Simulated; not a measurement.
The coordinates of a crystal:

```cif
data_structure
_symmetry_space_group_name_H-M 'P 1'
_symmetry_Int_Tables_number 1
_cell_length_a 6.0166
_cell_length_b 6.0166
_cell_length_c 5.9570
_cell_angle_alpha 90.000
_cell_angle_beta 90.000
_cell_angle_gamma 90.000
_cell_volume 215.64
loop_
_atom_site_label
_atom_site_type_symbol
_atom_site_fract_x
_atom_site_fract_y
_atom_site_fract_z
_atom_site_occupancy
S1 S 0.50000 0.00000 0.00000 1
S2 S 0.00000 0.50000 0.00000 1
S3 S 0.00000 0.00000 0.50000 1
Eu1 Eu 0.00000 0.00000 0.00000 1
S4 S 0.50000 0.50000 0.50000 1
Eu2 Eu 0.50000 0.50000 0.00000 1
Eu3 Eu 0.50000 0.00000 0.50000 1
Eu4 Eu 0.00000 0.50000 0.50000 1
```

What would you see if this were drawn?

Answer. The material is EuS. Strictly the space group is I4/mmm (No. 139, within 0.01 Å). It is a distorted form of a face-centred cubic structure, space group Fm-3m (No. 225) within 0.25 Å: rock salt (NaCl type). One cell contains 4 Eu, 4 S, 8 atoms in all. About every S there are six Eu in an octahedral arrangement at 2.98 to 3.01 Å. Each Eu has six S in an octahedral arrangement at 2.98 to 3.01 Å. The bonds build a three-dimensional framework.

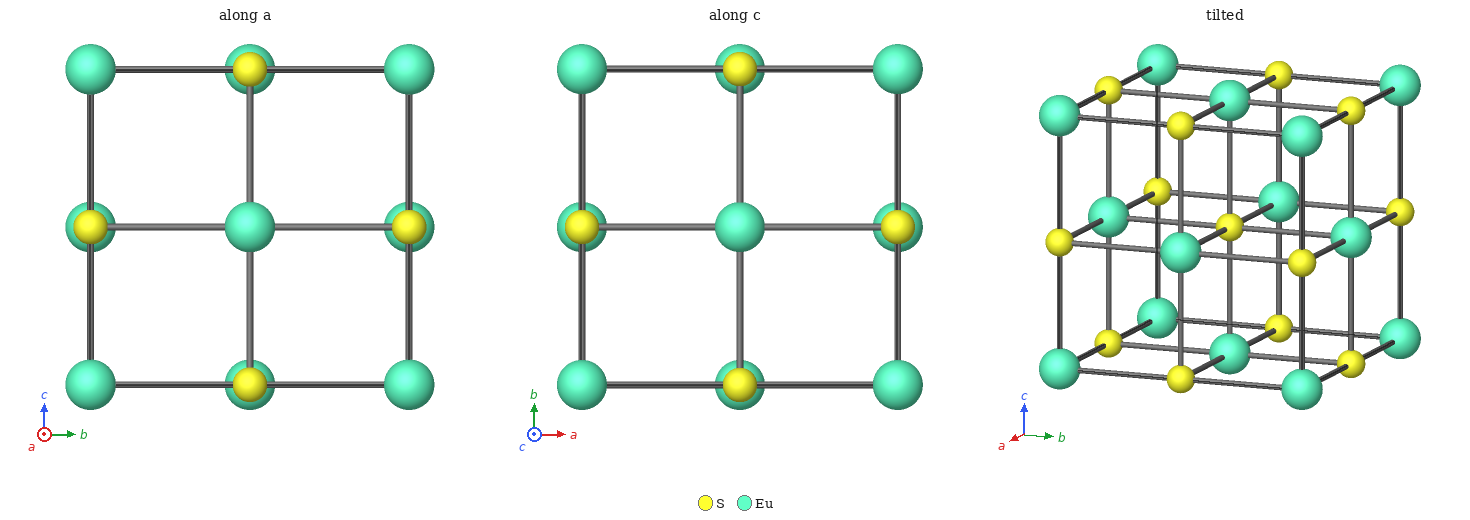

Ball-and-stick representation of a periodic structure, projected along the a axis, along the c axis and slightly off an axis. Thin lines show the drawn cell (a repeat of the simulation cell), with boundary atoms drawn in all their periodic places. Colours: europium green, sulfur yellow.

The model was built from a structure as deposited in the Crystallography Open Database. The cell was then strained or its atoms displaced on purpose. An electronic-structure calculation with the program was run on it.

Time and hardware: the run behind this (2 atoms in its input) took 52 s on one thread (processor not recorded). Command: `dft run input.yaml --threads 1 --pin off --max-ram 3072MiB --backend cpu --events-out ev --progress --plain --runs-dir out`. The program was a development build.
